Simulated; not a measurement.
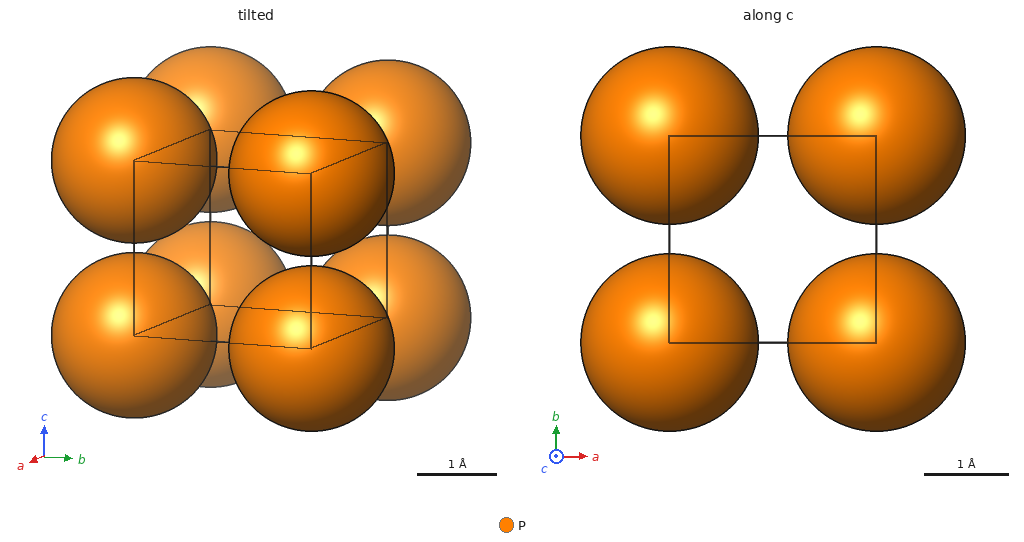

Shown here is a space-filling view of the crystal, taken slightly off an axis and along the c axis. The parallelepiped is the conventional unit cell. Cell: a = 2.475 Å, b = 2.475 Å, c = 2.277 Å, α = 90.00°, β = 90.00°, γ = 90.00°.

Describe the arrangement of the atoms.

The element is phosphorus. Space group P4/mmm (No. 123), lattice primitive tetragonal. The cell holds one atom.

Its origin is a structure as deposited in the Crystallography Open Database. The cell was then strained or its atoms displaced on purpose. The program was used for an electronic-structure calculation on it.

The PBE+D3(BJ) single point behind this took 12 s of wall time on one thread of Intel Xeon Platinum 8488C (Sapphire Rapids), with a peak memory of 0.53 GiB. The host was shared with other jobs. The program was a development build.
